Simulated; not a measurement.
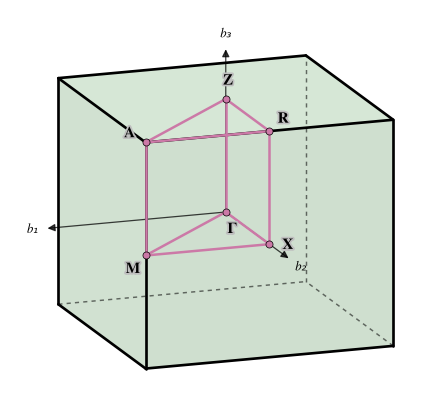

For TiRh, a calculation's input that goes back to an entry of the Crystallography Open Database (an earlier step may have relaxed or displaced it): the figure shows the first Brillouin zone with its special points and a band path. Geometry calculated from the standardised cell; symmetry tolerance 0.002 Å.

Labels and path follow the convention of Hinuma et al. (2017), as computed by seekpath; the arrows show the directions of the reciprocal primitive vectors b₁, b₂, b₃.

Name the Bravais lattice of the crystal.

Answer. A primitive tetragonal lattice (tP; extended symbol tP1). The zone is a parallelepiped in its combinatorial type: 6 faces (6 with 4 edges), 12 edges, 8 vertices.

Write the standard path through the labelled points.

Answer. Γ–X–M–Γ–Z–R–A–Z | X–R | M–A

Timing: a run of the PBEsol single point behind this (2 atoms in its input) took 13 s of wall time on one thread of Arm Neoverse V1, with a peak memory of 0.44 GiB. The host was shared, so the time is rough. The program was a development build.
